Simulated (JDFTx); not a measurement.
Run report: AlN, single-point calculation at one volume of an equation of state

- system: AlN (4 atoms in the cell)
- method: Kohn-Sham DFT of a periodic cell, PBE, PseudoDojo-SR-PBE-0.5-standard, no spin polarisation (JDFTx 1.7.0 (patched build))

The structure derives from an entry of the Crystallography Open Database. It belongs to a series of runs on one base structure; here: volume scaled by 1.06.

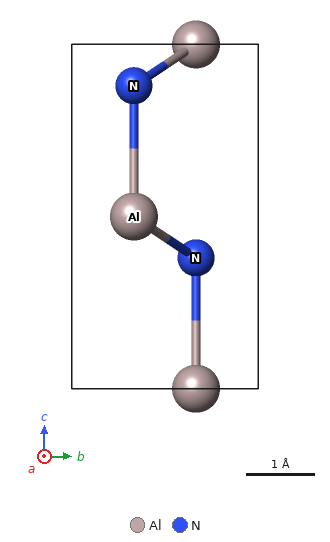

*The input geometry (ball-and-stick view of the cell of the calculation, along the a axis).*

Near neighbours in the crystal (not all of them lie inside the picture): Al has 4 N at 1.93 Å; N has 4 Al at 1.93 Å.

Summary:

```json
{"quantity": "outcome", "value": "converged"}
{"quantity": "space group (tolerance 0.01 Å)", "value": "P6₃mc (186)"}
{"quantity": "electrons treated", "value": "16"}
{"quantity": "free energy", "value": "−662.2718 eV"}
{"quantity": "gap on the k-point mesh", "value": "3.72 eV"}
{"quantity": "pressure", "value": "−7.40 GPa"}
{"quantity": "largest force (length of the vector)", "value": "0.090 eV/Å"}
{"quantity": "hardware", "value": "1 thread of Arm Neoverse V1, 24 GiB of memory available, shared host"}
{"quantity": "wall time", "value": "2.4 min"}
{"quantity": "peak memory", "value": "0.29 GiB"}
```

Notes:

The cell is under a tension of 7.4 GPa at this level, so it is not at its equilibrium volume.

Input file:
```
lattice \
    5.9980941182    -2.9990470591     0.0000000000 \
    0.0000000000     5.1945018808     0.0000000000 \
    0.0000000000     0.0000000000     9.5973359469
coords-type Lattice
ion Al     0.6666666667     0.3333333333     0.5000000000 1
ion Al     0.3333333333     0.6666666667     0.0000000000 1
ion N      0.6666666667     0.3333333333     0.8800000000 1
ion N      0.3333333333     0.6666666667     0.3800000000 1

ion-species pseudo/Al.upf
ion-species pseudo/N.upf
elec-cutoff 42 336
elec-ex-corr gga-PBE
kpoint-folding 10 10 6
elec-smearing Fermi 0.0018374661
elec-n-bands 14
electronic-SCF nIterations 100 energyDiffThreshold 1e-09
electronic-minimize nIterations 30 energyDiffThreshold 1e-7
forces-output-coords Cartesian

dump-name run.$VAR
dump End Ecomponents EigStats BandEigs Kpoints Forces Stress
```

Launched with:
```bash
jdftx -c 1 -i AlN.in -o AlN.out
```

The program's output:
```
*************** JDFTx 1.7.0 (patched build) ***************

Input parsed successfully to the following command list (including defaults):
[... the input with its defaults ...]

---------- Setting up symmetries ----------

Found 24 point-group symmetries of the bravais lattice
Found 12 space-group symmetries with basis
Applied RMS atom displacement 3.463e-10 bohrs to make symmetries exact.

---------- Initializing the Grid ----------
R =
[      5.99809     -2.99905            0  ]
[            0       5.1945            0  ]
[            0            0      9.59734  ]
unit cell volume = 299.025
G =
[    1.04753   0.604792         -0  ]
[          0    1.20958          0  ]
[          0         -0    0.65468  ]
Minimum fftbox size, Smin = [  52  52  80  ]
Chosen fftbox size, S = [  54  54  80  ]

---------- Initializing tighter grid for wavefunction operations ----------
R =
[      5.99809     -2.99905            0  ]
[            0       5.1945            0  ]
[            0            0      9.59734  ]
unit cell volume = 299.025
G =
[    1.04753   0.604792         -0  ]
[          0    1.20958          0  ]
[          0         -0    0.65468  ]
Minimum fftbox size, Smin = [  36  36  56  ]
Chosen fftbox size, S = [  36  36  56  ]

---------- Exchange Correlation functional ----------
Initalized PBE GGA exchange.
Initalized PBE GGA correlation.

---------- Setting up pseudopotentials ----------
Width of ionic core gaussian charges (only for fluid interactions / plotting) set to 0

Reading pseudopotential file 'pseudo/Al.upf':
  'Al' pseudopotential, 'PBE' functional
  Generated using ONCVPSP code by D. R. Hamann
  3 valence electrons, 2 orbitals, 6 projectors, 1001 radial grid points, with lMax = 2
    3S    l: 0   occupation:  2.0   eigenvalue: -0.284914
    3P    l: 1   occupation:  1.0   eigenvalue: -0.099668
  Core radius for overlap checks: 1.74 bohrs.

Reading pseudopotential file 'pseudo/N.upf':
  'N' pseudopotential, 'PBE' functional
  Generated using ONCVPSP code by D. R. Hamann
  5 valence electrons, 2 orbitals, 4 projectors, 1001 radial grid points, with lMax = 1
    2S    l: 0   occupation:  2.0   eigenvalue: -0.682907
    2P    l: 1   occupation:  3.0   eigenvalue: -0.260548
  Core radius for overlap checks: 1.31 bohrs.

Initialized 2 species with 4 total atoms.

Folded 1 k-points by 10x10x6 to 600 k-points.

---------- Setting up k-points, bands, fillings ----------
Adding inversion symmetry to k-mesh for non-inversion-symmetric unit cell.
Reduced to 56 k-points under symmetry.
Computing the number of bands and number of electrons
Calculating initial fillings.
nElectrons:  16.000000   nBands: 14   nStates: 56

----- Setting up reduced wavefunction bases (one per k-point) -----
average nbasis = 3888.158 , ideal nbasis = 3887.548

---------- Setting up ewald sum ----------
Optimum gaussian width for ewald sums = 2.117399 bohr.
Real space sum over 1089 unit cells with max indices [  5  5  4  ]
Reciprocal space sum over 2873 terms with max indices [  6  6  8  ]

---------- Allocating electronic variables ----------
Initializing wave functions:  linear combination of atomic orbitals
Al pseudo-atom occupations:   s ( 2 )  p ( 1 )
N pseudo-atom occupations:   s ( 2 )  p ( 3 )
	FillingsUpdate:  mu: +0.503609552  nElectrons: 16.000000
LCAOMinimize: Iter:   0  F: -23.8765812282515846  |grad|_K:  9.526e-03  alpha:  1.000e+00
	FillingsUpdate:  mu: +0.368356301  nElectrons: 16.000000
LCAOMinimize: Iter:   1  F: -24.1927458664524480  |grad|_K:  7.800e-04  alpha:  3.737e-01  linmin: -6.943e-01  cgtest:  9.230e-01
LCAOMinimize: Encountered beta<0, resetting CG.
[... 5 lines of inner loops ...]
LCAOMinimize: Iter:   4  F: -24.1946679726425558  |grad|_K:  2.854e-07  alpha:  3.889e-01  linmin:  9.924e-05  cgtest:  9.536e-03
	FillingsUpdate:  mu: +0.360119439  nElectrons: 16.000000
LCAOMinimize: Iter:   5  F: -24.1946679731785075  |grad|_K:  2.690e-08  alpha:  8.128e-01  linmin: -6.663e-03  cgtest:  1.241e-02
LCAOMinimize: Converged (|Delta F|<1.000000e-06 for 2 iters).

-------- Electronic minimization -----------
Will mix electronic density at each iteration.
	FillingsUpdate:  mu: +0.360119439  nElectrons: 16.000000
	FillingsUpdate:  mu: +0.300000000  nElectrons: 16.000000
SCF: Cycle:  0   F: -24.327149683734902   dF: -1.325e-01   |Residual|: 1.241e-01   |deigs|: 5.336e-02
	FillingsUpdate:  mu: +0.300000000  nElectrons: 16.000000
SCF: Cycle:  1   F: -24.337770841979644   dF: -1.062e-02   |Residual|: 3.722e-02   |deigs|: 1.204e-02
	FillingsUpdate:  mu: +0.300000000  nElectrons: 16.000000
SCF: Cycle:  2   F: -24.337986699977723   dF: -2.159e-04   |Residual|: 1.480e-02   |deigs|: 5.429e-04
	FillingsUpdate:  mu: +0.300000000  nElectrons: 16.000000
SCF: Cycle:  3   F: -24.338033045022776   dF: -4.635e-05   |Residual|: 2.749e-03   |deigs|: 1.795e-03
	FillingsUpdate:  mu: +0.300000000  nElectrons: 16.000000
SCF: Cycle:  4   F: -24.338036940764336   dF: -3.896e-06   |Residual|: 1.531e-03   |deigs|: 2.221e-04
	FillingsUpdate:  mu: +0.300000000  nElectrons: 16.000000
SCF: Cycle:  5   F: -24.338039334498177   dF: -2.394e-06   |Residual|: 1.257e-04   |deigs|: 1.882e-04
	FillingsUpdate:  mu: +0.300000000  nElectrons: 16.000000
SCF: Cycle:  6   F: -24.338039665322537   dF: -3.308e-07   |Residual|: 1.558e-04   |deigs|: 5.025e-05
	FillingsUpdate:  mu: +0.300000000  nElectrons: 16.000000
SCF: Cycle:  7   F: -24.338039821135755   dF: -1.558e-07   |Residual|: 2.713e-05   |deigs|: 5.428e-05
	FillingsUpdate:  mu: +0.300000000  nElectrons: 16.000000
SCF: Cycle:  8   F: -24.338039867068670   dF: -4.593e-08   |Residual|: 8.551e-06   |deigs|: 4.280e-05
	FillingsUpdate:  mu: +0.300000000  nElectrons: 16.000000
SCF: Cycle:  9   F: -24.338039888768950   dF: -2.170e-08   |Residual|: 7.680e-06   |deigs|: 4.468e-05
	FillingsUpdate:  mu: +0.300000000  nElectrons: 16.000000
SCF: Cycle: 10   F: -24.338039895246713   dF: -6.478e-09   |Residual|: 3.405e-06   |deigs|: 4.604e-05
	FillingsUpdate:  mu: +0.300000000  nElectrons: 16.000000
SCF: Cycle: 11   F: -24.338039898303649   dF: -3.057e-09   |Residual|: 1.577e-06   |deigs|: 1.732e-04
	FillingsUpdate:  mu: +0.300000000  nElectrons: 16.000000
SCF: Cycle: 12   F: -24.338039899249718   dF: -9.461e-10   |Residual|: 6.378e-07   |deigs|: 1.408e-04
	FillingsUpdate:  mu: +0.300000000  nElectrons: 16.000000
SCF: Cycle: 13   F: -24.338039899712800   dF: -4.631e-10   |Residual|: 4.395e-07   |deigs|: 8.699e-05
SCF: Converged (|Delta E|<1.000000e-09 for 2 iters).

Setting wave functions to eigenvectors of Hamiltonian

# Stress tensor in Cartesian coordinates [Eh/a0^3]:
[  0.000273193            0            0  ]
[            0  0.000273193            0  ]
[            0            0  0.000208617  ]

# Ionic positions in lattice coordinates:
ion Al   0.666666666666667   0.333333333333333   0.500000000000000 1
ion Al   0.333333333333333   0.666666666666667   0.000000000000000 1
ion N   0.666666666666667   0.333333333333333   0.880000000000000 1
ion N   0.333333333333333   0.666666666666667   0.380000000000000 1

# Forces in Cartesian coordinates:
force Al   0.000000000000000  -0.000000000000000  -0.001739572960461 1
force Al   0.000000000000000   0.000000000000000  -0.001739572960461 1
force N  -0.000000000000000   0.000000000000000   0.001740965799467 1
force N   0.000000000000000  -0.000000000000000   0.001740965799467 1

# Energy components:
   Eewald =      -21.3249810747640325
       EH =        5.8010980948266981
     Eloc =      -16.4534405282846983
      Enl =       -1.3241754839436590
      Exc =       -8.4233856960666991
 Exc_core =        1.2492248546767806
       KE =       16.1376199338428101
-------------------------------------
     Etot =      -24.3380398997128005
       TS =        0.0000000000000000
-------------------------------------
        F =      -24.3380398997128005

IonicMinimize: Iter:   0  F: -24.338039899712800  |grad|_K:  1.005e-03
IonicMinimize: None of the convergence criteria satisfied after 0 iterations.

#--- Lowdin population analysis ---
# oxidation-state Al +1.063 +1.063
# oxidation-state N -1.000 -1.000

Dumping 'run.eigStats' ...
	eMin: -0.304923 at state 0 ( [ +0.000000 +0.000000 +0.000000 ] spin 0 )
	HOMO: +0.239068 at state 0 ( [ +0.000000 +0.000000 +0.000000 ] spin 0 )
	mu  : +0.300000
	LUMO: +0.375746 at state 0 ( [ +0.000000 +0.000000 +0.000000 ] spin 0 )
	eMax: +0.701814 at state 0 ( [ +0.000000 +0.000000 +0.000000 ] spin 0 )
	HOMO-LUMO gap: +0.136678
	Optical gap  : +0.136678 at state 0 ( [ +0.000000 +0.000000 +0.000000 ] spin 0 )
Done!
```

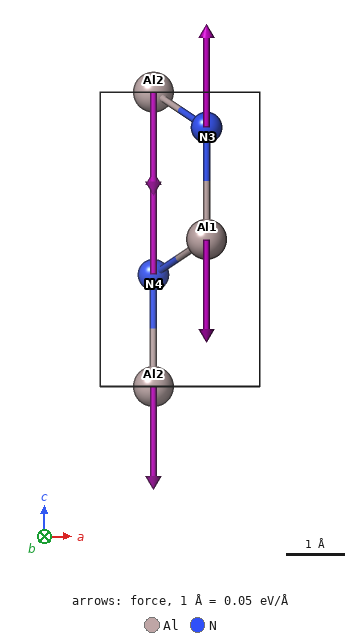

*Forces on the atoms as pink arrows (ball-and-stick view of the cell of the calculation, along the b axis; atoms are numbered from 1 in the order of the input).*

The largest act on N3, N4 (0.09 eV/Å); Al1, Al2 (0.09 eV/Å). The geometry is not a stationary point of this energy.
